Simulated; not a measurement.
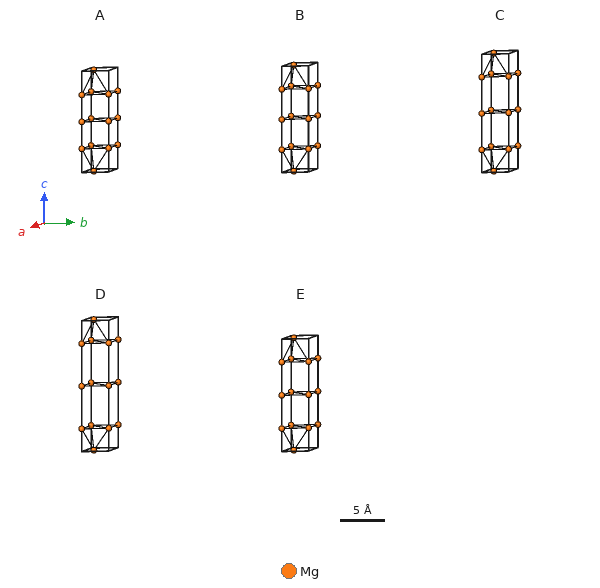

5 geometries from one relaxation of crystalline Mg (set up in P-6m2) (coarse preliminary run), in shuffled order. The picture is a ball-and-stick view of the cell of the calculation, seen slightly off an axis.

Case: 2 of 2 Li taken out, relaxed.

All numbers below come from an electronic-structure code, DFT PBE, scalar-relativistic, plane waves, PAW. Set-up: plane-wave cutoff 420 eV; k-point mesh 6 × 6 × 2; occupations gaussian; smearing width 0.1 eV; no spin polarisation; cell and atoms relaxed; force threshold 0.0325 eV/Å; at most 70 steps.

Put them in the order of the run, from the start to the converged end.

Answer. D, C, E, B, A. They are steps 0, 2, 3, 4, 9, at +0.594 eV per cell of the calculation, +0.395 eV per cell of the calculation, +0.247 eV per cell of the calculation, +0.117 eV per cell of the calculation relative to the last. Over 8 accepted moves (9 points after the start) the energy falls by 0.594 eV per cell of the calculation. Largest force component: 0.035 eV/Å at the start, 0.0013 eV/Å at the end. Pressure: −0.84 GPa at the start and 0.06 GPa at the end. The SCF was repeated once at an unchanged geometry on a basis and grid sized afresh for the cell, which shifted the energy by 0.5 meV per cell of the calculation at most. The largest moves relative to the cell, 0.70 Å, are those of Mg atoms. The drawn cell changes as follows: a = b 3.161 → 3.109 Å (−1.6 %), c 15.112 → 11.714 Å (−22.5 %); the volume changes by −25.0 %. Some distances before and after: Mg–Mg 4.927 → 3.117 Å, Mg–Mg 3.200 → 3.276 Å, Mg–Mg 3.161 → 3.109 Å. New near contacts form: Mg–Mg (4.93 → 3.12 Å). The space group stays P-6m2 (No. 187). The run took 38 s on 2 threads of Intel(R) Xeon(R) Processor @ 2.50GHz (Skylake/Cascade Lake), with other jobs on the host, peak memory 0.41 GiB.
